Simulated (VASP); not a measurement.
**Electronic-structure run, with input and output: Bi$_{2}$Pd (part 1 of 2)**

Bi$_{2}$Pd (6 atoms in the cell), computed with Kohn-Sham DFT of a periodic cell, LAK, VASP PAW PBE potentials, recommended, no spin polarisation (VASP 6.6.1).

The structure derives from an entry of the Crystallography Open Database.

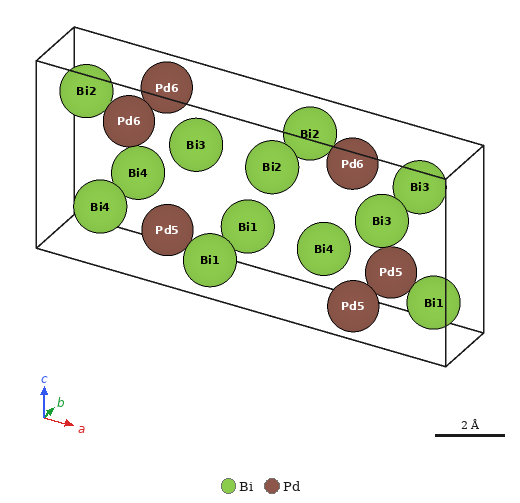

Fig. 1: The input geometry (spheres-only view of the cell 2 times as large as that of the calculation, set on its symmetry axes, seen slightly off an axis; atoms are numbered from 1 in the order of the input).

INCAR
```
  ALGO = Normal
  EDIFF = 1E-6
  ENCUT = 520
  ISIF = 2
  ISMEAR = -1
  LASPH = T
  LCHARG = F
  LMAXMIX = 4
  LMIXTAU = T
  LREAL = F
  LWAVE = F
  METAGGA = LAK
  NELM = 60
  PREC = Accurate
  SIGMA = 0.05
```

KPOINTS
```
k-points
0
Gamma
  5 5 4
```

KPOINTS_OPT
```
path GYFLI,I1ZF1,YX1,XGN,MG
20
line-mode
reciprocal
 0.0000000000  0.0000000000  0.0000000000  G
 0.5000000000  0.5000000000 -1.0000000000  Y

 0.5000000000  0.5000000000 -1.0000000000  Y
-0.4665947790 -0.4665947790 -1.2159246083  F

-0.4665947790 -0.4665947790 -1.2159246083  F
 0.5000000000  0.5000000000 -0.5000000000  L

 0.5000000000  0.5000000000 -0.5000000000  L
 0.7350990824  0.2649009176 -0.5000000000  I

 0.2649009176 -0.2649009176  0.5000000000  I1
 0.0000000000  0.0000000000  0.5000000000  Z

 0.0000000000  0.0000000000  0.5000000000  Z
 1.4665947790  1.4665947790  0.2159246083  F1

 0.5000000000  0.5000000000 -1.0000000000  Y
 0.6016900255  0.3983099745 -1.0000000000  X1

 0.3983099745 -0.3983099745  0.0000000000  X
 0.0000000000  0.0000000000  0.0000000000  G

 0.0000000000  0.0000000000  0.0000000000  G
 0.5000000000  0.0000000000 -0.5000000000  N

 0.5000000000  0.0000000000  0.0000000000  M
 0.0000000000  0.0000000000  0.0000000000  G
```

POSCAR
```
Bi2Pd
1.0
    6.3700000000     -2.1250000000      0.0000000000
    6.3700000000      2.1250000000      0.0000000000
   -1.2338515528      0.0000000000      5.5289994887
Bi Pd
4 2
Direct
    0.4240000000      0.4240000000      0.2040000000
    0.5760000000      0.5760000000      0.7960000000
    0.8440000000      0.8440000000      0.6790000000
    0.1560000000      0.1560000000      0.3210000000
    0.7740000000      0.7740000000      0.1800000000
    0.2260000000      0.2260000000      0.8200000000
```

Launch command:
```bash
cat potpaw_PBE.64/Bi_d/POTCAR potpaw_PBE.64/Pd/POTCAR > POTCAR
mpirun -np 1 vasp_std > vasp.out
```

OSZICAR
```
N       E                     dE             d eps       ncg     rms          rms(c)
DAV:   1     0.128090051989E+04    0.12809E+04   -0.39963E+04  3176   0.208E+03
DAV:   2     0.349267031918E+03   -0.93163E+03   -0.90525E+03  3168   0.610E+02
DAV:   3     0.226492477059E+03   -0.12277E+03   -0.11768E+03  3672   0.224E+02
DAV:   4     0.220439641155E+03   -0.60528E+01   -0.59868E+01  3664   0.510E+01
DAV:   5     0.220143807508E+03   -0.29583E+00   -0.29577E+00  4072   0.110E+01    0.124E+01
DAV:   6     0.248378729511E+03    0.28235E+02   -0.42360E+01  3344   0.684E+01    0.920E+00
DAV:   7     0.259161369086E+03    0.10783E+02   -0.34521E+00  3184   0.170E+01    0.461E+00
DAV:   8     0.263490286462E+03    0.43289E+01   -0.40986E+00  3184   0.122E+01    0.154E+00
DAV:   9     0.263174354213E+03   -0.31593E+00   -0.15462E+00  3512   0.802E+00    0.799E-01
DAV:  10     0.263104525561E+03   -0.69829E-01   -0.76422E-01  3168   0.581E+00    0.844E-01
[... 71 further cycles ...]
DAV:  10    -0.143928381545E+05   -0.55687E-06     2320
       N       E                     dE             ncg
DAV:   1     0.462751178530E+05    0.10221E+04      192
DAV:   2     0.443543378952E+05   -0.19208E+04      192
DAV:   3     0.440966653583E+05   -0.25767E+03      224
DAV:   4     0.440844038240E+05   -0.12262E+02      216
DAV:   5     0.440837832456E+05   -0.62058E+00      264
DAV:   6     0.440837621701E+05   -0.21076E-01      272
DAV:   7     0.440837619080E+05   -0.26218E-03      272
DAV:   8     0.440837619001E+05   -0.78796E-05      264
DAV:   9     0.440837619000E+05   -0.11372E-06      136
```

Parts of OUTCAR
```
EDIFF = 1E-6
   ENCUT = 520
   ISIF = 2
   ISMEAR = -1
   LASPH = T
   LREAL = F
   METAGGA = LAK
   NELM = 60
   PREC = Accurate

 ion  position               nearest neighbor table
   1  0.424  0.424  0.204-   5 2.84   5 2.84   6 2.95   2 3.32   2 3.49   4 3.58   4 3.58   3 3.62
                             3 3.62   4 3.62   3 3.74   3 3.74
   2  0.576  0.576  0.796-   6 2.84   6 2.84   5 2.95   1 3.32   1 3.49   3 3.58   3 3.58   4 3.62
                             4 3.62   3 3.62   4 3.74   4 3.74
   3  0.844  0.844  0.679-   5 2.77   6 2.82   6 2.82   5 3.15   4 3.50   4 3.50   2 3.58   2 3.58
                             1 3.62   1 3.62   2 3.62   1 3.74   1 3.74
   4  0.156  0.156  0.321-   6 2.77   5 2.82   5 2.82   6 3.15   3 3.50   3 3.50   1 3.58   1 3.58
                             2 3.62   2 3.62   1 3.62   2 3.74   2 3.74
   5  0.774  0.774  0.180-   3 2.77   4 2.82   4 2.82   1 2.84   1 2.84   6 2.92   6 2.92   2 2.95
                             3 3.15
   6  0.226  0.226  0.820-   4 2.77   3 2.82   3 2.82   2 2.84   2 2.84   5 2.92   5 2.92   1 2.95
                             4 3.15

  LATTYP: Found a base centered monoclinic cell.
 ALAT       =    12.7400000000
 B/A-ratio  =     0.3335949765
 C/A-ratio  =     0.4446624804
 COS(beta)  =    -0.2178025689

  Lattice vectors:

 A1 = (   6.3700000000,  -2.1250000000,   0.0000000000)
 A2 = (   6.3700000000,   2.1250000000,   0.0000000000)
 A3 = (  -1.2338515528,   0.0000000000,   5.5289994887)

Analysis of symmetry for initial positions (statically):
=====================================================================
 Subroutine PRICEL returns:
 Original cell was already a primitive cell.

 Routine SETGRP: Setting up the symmetry group for a
 base centered monoclinic supercell.

 Subroutine GETGRP returns: Found  4 space group operations
 (whereof  4 operations were pure point group operations)
 out of a pool of  4 trial point group operations.

The static configuration has the point symmetry C_2h.

Analysis of symmetry for dynamics (positions and initial velocities):
=====================================================================
 Subroutine PRICEL returns:
 Original cell was already a primitive cell.

 Routine SETGRP: Setting up the symmetry group for a
 base centered monoclinic supercell.

 Subroutine GETGRP returns: Found  4 space group operations
 (whereof  4 operations were pure point group operations)
 out of a pool of  4 trial point group operations.

The dynamic configuration has the point symmetry C_2h.

 Subroutine INISYM returns: Found  4 space group operations
 (whereof  4 operations are pure point group operations),
 and found     1 'primitive' translations

----------------------------------------------------------------------------------------

                                     Primitive cell

  volume of cell :     149.6838

  direct lattice vectors                    reciprocal lattice vectors
     6.370000000 -2.125000000  0.000000000     0.078492936 -0.235294118  0.017516484
     6.370000000  2.125000000  0.000000000     0.078492936  0.235294118  0.017516484
    -1.233851553  0.000000000  5.528999489     0.000000000  0.000000000  0.180864549

  length of vectors
     6.715096798  6.715096798  5.665000000     0.248658983  0.248658983  0.180864549

  position of ions in fractional coordinates (direct lattice)
     0.424000000  0.424000000  0.204000000
     0.576000000  0.576000000  0.796000000
     0.844000000  0.844000000  0.679000000
     0.156000000  0.156000000  0.321000000
     0.774000000  0.774000000  0.180000000
     0.226000000  0.226000000  0.820000000

  ion indices of the primitive-cell ions
   primitive index   ion index
                 1           1
                 2           2
                 3           3
                 4           4
                 5           5
                 6           6

----------------------------------------------------------------------------------------

 KPOINTS: k-points

Automatic generation of k-mesh.
 Grid dimensions read from file:
 generate k-points for:    5    5    4

 Generating k-lattice:

  Cartesian coordinates                     Fractional coordinates (reciprocal lattice)
     0.015698587 -0.047058824  0.003503297     0.200000000 -0.000000000  0.000000000
     0.015698587  0.047058824  0.003503297    -0.000000000  0.200000000  0.000000000
     0.000000000  0.000000000  0.045216137     0.000000000  0.000000000  0.250000000

  Length of vectors
     0.049731797  0.049731797  0.045216137

  Shift w.r.t. Gamma in fractional coordinates (k-lattice)
     0.000000000  0.000000000  0.000000000

 Subroutine IBZKPT returns following result:
 ===========================================

 Found     33 irreducible k-points:

 Following reciprocal coordinates:
            Coordinates               Weight
  0.000000  0.000000  0.000000      1.000000
  0.200000  0.000000  0.000000      4.000000
  0.400000  0.000000  0.000000      4.000000
  0.200000  0.200000  0.000000      2.000000
  0.400000  0.200000  0.000000      4.000000
 -0.400000  0.200000  0.000000      4.000000
 -0.200000  0.200000  0.000000      2.000000
  0.400000  0.400000  0.000000      2.000000
 -0.400000  0.400000  0.000000      2.000000
  0.000000  0.000000  0.250000      2.000000
  0.200000  0.000000  0.250000      4.000000
  0.400000  0.000000  0.250000      4.000000
 -0.400000 -0.000000  0.250000      4.000000
 -0.200000  0.000000  0.250000      4.000000
  0.200000  0.200000  0.250000      2.000000
  0.400000  0.200000  0.250000      4.000000
 -0.400000  0.200000  0.250000      4.000000
 -0.200000  0.200000  0.250000      4.000000
  0.400000  0.400000  0.250000      2.000000
 -0.400000  0.400000  0.250000      4.000000
 -0.200000  0.400000  0.250000      4.000000
 -0.400000 -0.400000  0.250000      2.000000
 -0.200000 -0.400000  0.250000      4.000000
 -0.200000 -0.200000  0.250000      2.000000
 [... further k-points ...]
   k-points           NKPTS =     33   k-points in BZ     NKDIM =     33   number of bands    NBANDS=     48
   number of dos      NEDOS =    301   number of ions     NIONS =      6
   total plane-waves  NPLWV = 105000
   dimension x,y,z NGX =    50 NGY =   50 NGZ =   42
   dimension x,y,z NGXF=   100 NGYF=  100 NGZF=   84
   ions per type =               4   2
   NGX,Y,Z   is equivalent  to a cutoff of  12.38, 12.38, 12.33 a.u.
   NGXF,Y,Z  is equivalent  to a cutoff of  24.76, 24.76, 24.65 a.u.
 SYSTEM =  unknown system
   PREC   = accura    normal or accurate (medium, high low for compatibility)
   ISTART =      0    job   : 0-new  1-cont  2-samecut
   ICHARG =      2    charge: 1-file 2-atom 10-const
   ISPIN  =      1    spin polarized calculation?
   LNONCOLLINEAR =      F non collinear calculations
   LSORBIT =      F    spin-orbit coupling
   LASPH  =      T    aspherical Exc in radial PAW
   ENCUT  =  520.0 eV  38.22 Ry    6.18 a.u.  12.49 12.49 10.53*2*pi/ulx,y,z
   NELM   =     60;   NELMIN=  2; NELMDL= -5     # of ELM steps
   EDIFF  = 0.1E-05   stopping-criterion for ELM
   LREAL  =      F    real-space projection
   EDIFFG = 0.1E-04   stopping-criterion for IOM
   NSW    =      0    number of steps for IOM
   IBRION =     -1    ionic relax: 0-MD 1-quasi-New 2-CG
   NFREE  =      0    steps in history (QN), initial steepest desc. (CG)
   ISIF   =      2    stress and relaxation
   ISYM   =      2    0-nonsym 1-usesym 2-fastsym
   POTIM  = 0.5000    time-step for ionic-motion
   TEBEG  =    0.0;   TEEND  =   0.0 temperature during run
   PSTRESS=    0.0 pullay stress
   NELECT =      80.0000    total number of electrons
   NUPDOWN=      -1.0000    fix difference up-down
   EMIN   =  10.00;   EMAX   =-10.00  energy-range for DOS
   EFERMI =   0.00;   METHOD = LEGACY
   ISMEAR =    -1;   SIGMA  =   0.05  broadening in eV -4-tet -1-fermi 0-gaus
   EFERMI_NEDOS =   21; number of points for ismear=-14 and -15
   IALGO  =     38    algorithm
   IMIX   =      4    mixing-type and parameters
     AMIX     =   0.40;   BMIX     =  1.00
     AMIX_MAG =   1.60;   BMIX_MAG =  1.00
  volume/ion in A,a.u.               =      24.95       168.35
  Fermi-wavevector in a.u.,A,eV,Ry     =   1.328556  2.510607 24.015112  1.765061
  Thomas-Fermi vector in A             =   2.457785
   LORBIT       =      0    0 simple, 1 ext, 2 COOP (PROOUT), +10 PAW based schemes
   METAGGA = LAK    functional components
   LHFCALC =     F    Hartree Fock is set to
   AEXX    =    0.0000 exact exchange contribution
   IVDW    =     0    specifies the selected vdW correction
   LEPSILON=     F    determine dielectric tensor
   LRPA    =     F    only Hartree local field effects (RPA)
 non-spin polarized calculation
  energy-cutoff  :      520.00
  volume of cell :      149.68
 maximum number of plane-waves:      4056
 NGX is ok and might be reduce to    50
   NGX = 25   NGY = 25   NGZ = 21

 number of electron      80.0000004 magnetization

 Free energy of the ion-electron system (eV)
  ---------------------------------------------------
  ext. energy  EPLUGINS =         0.00000000
  ---------------------------------------------------
  free energy    TOTEN  =       263.13876420 eV

  energy without entropy =      263.15693753  energy(sigma->0) =      263.14785086

 E-fermi :   9.0101     XC(G=0): -11.5444     alpha+bet :-13.7299

 val. band max:        9.0031556579   @ k =  -0.4000   0.4000   0.2500
 cond. band min:       9.0291308278   @ k =   0.2000   0.0000   0.0000
 fundamental gap:      0.0259751699
 Fermi energy:         9.0100983887
```

Time and hardware: the LAK band structure behind this (6 atoms in its input) took 42 min of wall time on one MPI rank of Intel Xeon 6975P-C (Granite Rapids). The host was shared, so the time is rough.
